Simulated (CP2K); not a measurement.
**SbAs: 6 runs along one coordinate**

System: SbAs (2 atoms in the cell).
Method: Kohn-Sham DFT of a periodic cell, PBEsol, GTH-PBE with UZH-TZVP basis, no spin polarisation (CP2K 2026.2).

The 6 runs differ only in the geometry, by an even scaling of the cell at fixed fractional positions. The structure derives from a Materials Project entry.

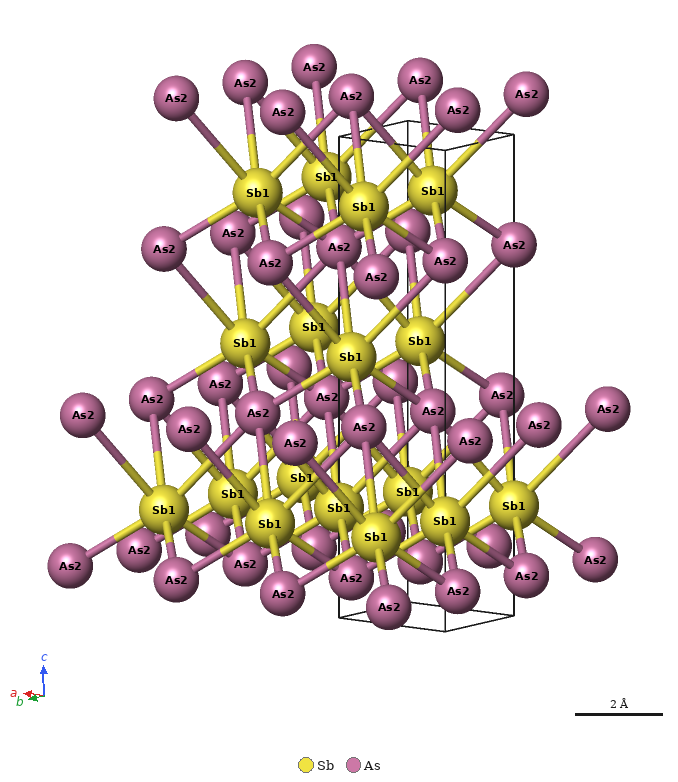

Figure 1. The structure of run 4 (ball-and-stick view of the cell 3 times as large as that of the calculation, set on its symmetry axes, repeated 2 × 2 × 1, seen at an oblique angle; bonded neighbours outside the cell are drawn too; atoms are numbered from 1 in the order of the input). An atom can appear more than once, as a periodic image.

**Input of run 4**
```
&GLOBAL
  PROJECT sbas_eos
  RUN_TYPE ENERGY_FORCE
  PRINT_LEVEL LOW
&END GLOBAL
&FORCE_EVAL
  METHOD QS
  STRESS_TENSOR ANALYTICAL
  &DFT
    BASIS_SET_FILE_NAME BASIS_MOLOPT_UZH
    POTENTIAL_FILE_NAME POTENTIAL_UZH
    WFN_RESTART_FILE_NAME previous-RESTART.kp
    &MGRID
      CUTOFF 450
      REL_CUTOFF 60
      NGRIDS 4
    &END MGRID
    &QS
      METHOD GPW
      EPS_DEFAULT 1.0E-10
    &END QS
    &KPOINTS
      SCHEME MONKHORST-PACK 8 8 8
      GAMMA_CENTERED T
      SYMMETRY T
      SYMMETRY_BACKEND SPGLIB
    &END KPOINTS
    &SCF
      SCF_GUESS RESTART
      EPS_SCF 1.0E-6
      MAX_SCF 100
      ADDED_MOS 10
      CHOLESKY OFF
      EPS_EIGVAL 1.0E-7
      &DIAGONALIZATION ON
        ALGORITHM STANDARD
      &END DIAGONALIZATION
      &MIXING ON
        METHOD BROYDEN_MIXING
        ALPHA 0.4
        BETA 1.5
        NBUFFER 8
      &END MIXING
      &SMEAR ON
        METHOD FERMI_DIRAC
        ELECTRONIC_TEMPERATURE [K] 580.226
      &END SMEAR
    &END SCF
    &XC
      &XC_FUNCTIONAL
        &GGA_X_PBE_SOL
        &END GGA_X_PBE_SOL
        &GGA_C_PBE_SOL
        &END GGA_C_PBE_SOL
      &END XC_FUNCTIONAL
    &END XC
    &PRINT
      &KPOINTS ON
      &END KPOINTS
      &MULLIKEN ON
      &END MULLIKEN
      &MO ON
        ENERGIES T
        OCCUPATION_NUMBERS T
        &EACH
          QS_SCF 0
        &END EACH
        ADD_LAST NUMERIC
      &END MO
    &END PRINT
  &END DFT
  &SUBSYS
    &CELL
      A 4.4248263642 0.0000000000 0.0000000000
      B 2.5323963860 3.6285061522 0.0000000000
      C 2.5323963860 1.3207591874 3.3795934764
      PERIODIC XYZ
    &END CELL
    &COORD
      Sb  7.3155624806 3.8153965196 2.6053339845
      As  2.1740756348 1.1338787185 0.7742662511
    &END COORD
    &KIND Sb
      BASIS_SET TZVP-MOLOPT-PBE-GTH-q5
      POTENTIAL GTH-PBE-q5
    &END KIND
    &KIND As
      BASIS_SET TZVP-MOLOPT-PBE-GTH-q5
      POTENTIAL GTH-PBE-q5
    &END KIND
    &PRINT
      &ATOMIC_COORDINATES ON
      &END ATOMIC_COORDINATES
      &CELL ON
      &END CELL
    &END PRINT
  &END SUBSYS
  &PRINT
    &FORCES ON
    &END FORCES
    &STRESS_TENSOR ON
    &END STRESS_TENSOR
  &END PRINT
&END FORCE_EVAL
```

Command:
```bash
OMP_NUM_THREADS=1 cp2k.psmp -i sbas_eos.inp -o sbas_eos.out
```

Lattice vectors (Å) and fractional positions of run 4:
```
   4.424826    0.000000    0.000000
   2.532396    3.628506    0.000000
   2.532396    1.320759    3.379593
Sb  0.770902  0.770902  0.770902
As  0.229100  0.229100  0.229100
```

Run 2 differs from it as follows:
```diff
-      A 4.4248263642 0.0000000000 0.0000000000
-      B 2.5323963860 3.6285061522 0.0000000000
-      C 2.5323963860 1.3207591874 3.3795934764
+      A 4.3363059873 0.0000000000 0.0000000000
+      B 2.4817348088 3.5559164718 0.0000000000
+      C 2.4817348088 1.2943368849 3.3119833911
-      Sb  7.3155624806 3.8153965196 2.6053339845
-      As  2.1740756348 1.1338787185 0.7742662511
+      Sb  7.1692118005 3.7390680246 2.5532132623
+      As  2.1305824040 1.1111950326 0.7587767528
```

**Results, with one run withheld**

| run | volume per atom (Å³) | free energy per atom, from the lowest run given (meV) | pressure (GPa) |
| --- | --- | --- | --- |
| 1 | 25.003 | 27.66 | 5.20 |
| 2 | 25.535 | ? | ? |
| 3 | 26.067 | 4.19 | 1.98 |
| 4 | 27.131 | 0.00 | −0.63 |
| 5 | 27.663 | 4.00 | −1.75 |
| 6 | 28.194 | 11.52 | −2.76 |

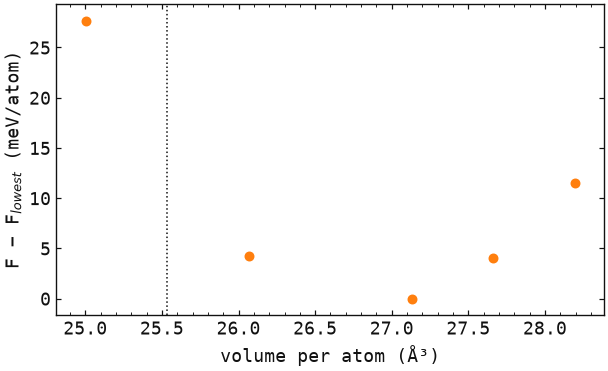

Figure 2. Free energy per atom of the runs given; the dotted line marks run 2.

Estimate the energy of run 2 from the others.

A cubic polynomial in V^(−2/3) (the Birch–Murnaghan form), fitted to the 5 runs given, misses them by under 0.01 meV per atom. With x = V^(−2/3) − 0.11175 Å⁻², it reads F = −0.50093 + 444.82 x + 9.5245e+05 x² + 5.6641e+05 x³ (meV per atom). At run 2 it gives 13.26 meV per atom, and the run itself gives 13.26. The slope of the fit gives a pressure −dF/dV of 3.51 GPa there, and the run prints 3.51 GPa. The fit has its minimum at 26.853 Å³ per atom, where V d²F/dV² gives 62.8 GPa. Cell shape and fractional positions are held, so this is the stiffness under even scaling; the relaxed bulk modulus wasn't computed.

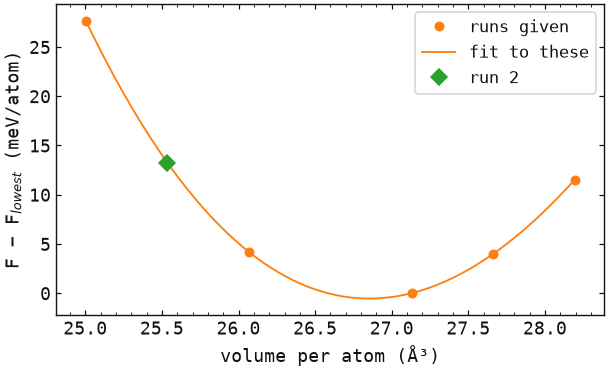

Figure 3. The fit and the withheld run.

**Some lines of the output (run 2)**
```
[...]
 CELL| Volume [angstrom^3]:                                            51.069267
 CELL_REF| Volume [angstrom^3]:                                        51.069267
                        Smear method:                                FERMI_DIRAC
  Step     Update method      Time    Convergence         Total energy    Change
  Fermi energy:                                                 0.21998813628186
  Total energy:                                               -11.81862883793891
  Total energy (extrapolated to T->0):                        -11.81858594894750
 MO| E(Fermi):            0.219988 a.u.          5.986182 eV
 MO| Band gap:            0.173809 a.u.          4.729597 eV
 MO| Band gap:            0.196419 a.u.          5.344824 eV
 MO| Band gap:            0.200550 a.u.          5.457255 eV
 MO| Band gap:            0.190432 a.u.          5.181919 eV
 MO| Band gap:            0.189861 a.u.          5.166379 eV
 MO| Band gap:            0.180192 a.u.          4.903270 eV
```

Time and hardware: 6 timed runs behind this (PBEsol single point; inputs of 2 atoms) needed 12 to 15 s of wall time each (median 13 s), on one thread of Arm Neoverse V2. The hosts were shared, so the times are rough.
